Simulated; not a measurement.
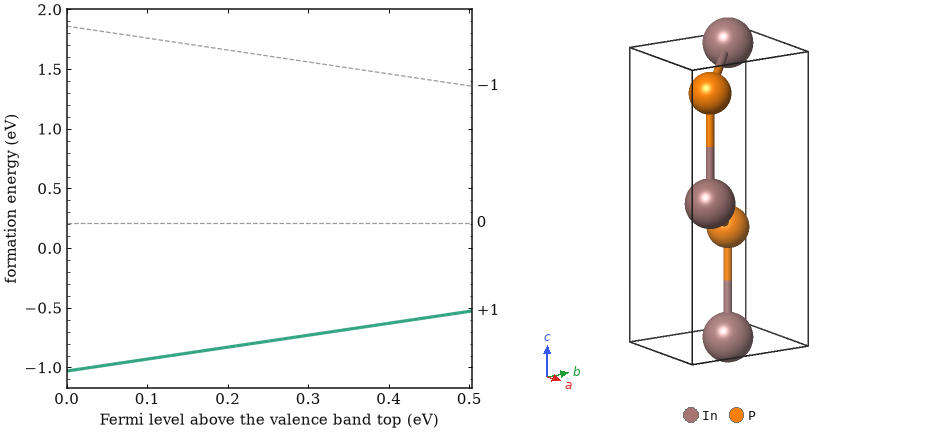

Method: charge states of a point defect in a periodic supercell, each relaxed, energies over the elements' standard states with the Fermi level at the host's valence band top, point-charge and potential alignment terms added, no band filling term, levels over that top; plane waves with PAW datasets; energies extrapolated to zero smearing. Level: PBE, allowed.

host atoms in supercell 48; wave cutoff 420 eV; k mesh 2×2×2; occupations Gaussian; smearing width 0.01 eV; k shift (0.5, 0.5, 0.5) (mesh steps); start displacement 0 Å; defect kind substitution; removed element P; added element S; defect place (0.6667, 0.3333, 0.8749) (fraction of the host cell vector); host gap 0.503 eV; static dielectric xx yy zz (13.91, 13.91, 14.9).

Cell as given: a = 4.207 Å, b = 4.207 Å, c = 6.902 Å, α = 90.00°, β = 90.00°, γ = 120.00°; 4 atoms.

Figure. Formation energy of each charge state against the Fermi level for substitution (removed P, added S) in InP. The thick line follows the lowest charge state; the axis spans the host's computed gap. The cell is drawn beside the plot.

Of the charges run, +1 is the lowest at every Fermi level in the gap, so no transition level between them lies inside it. Of the charges run, the lowest is +1 at the valence band top, +1 at mid-gap and +1 at the conduction band bottom, 0.50 eV higher. With the Fermi level at mid-gap the formation energy is −0.8 eV against the elements' standard states.

Keep in mind: a crossing between the sampled k points may be missed; bands overlap; charged cell in a neutralising background; coarse k mesh; narrow smearing for a metal; small supercell; starting moments lost; symmetry that the supercell leaves at the site kept.

Wall times with 48 atoms in the input: PBE single point, 33 s on 4 threads of Arm Neoverse V1; PBE relaxation (3 runs), 1.9 to 5.2 min each on 4 threads (processor not recorded). Launch command: `dft run input.yaml --threads 4 --pin off --max-ram 6144MiB --backend cpu --events-out ev --progress --plain --runs-dir out`. The times give a sense of scale, and aren't a controlled comparison. Some machines were shared with other jobs. The program was a development build.
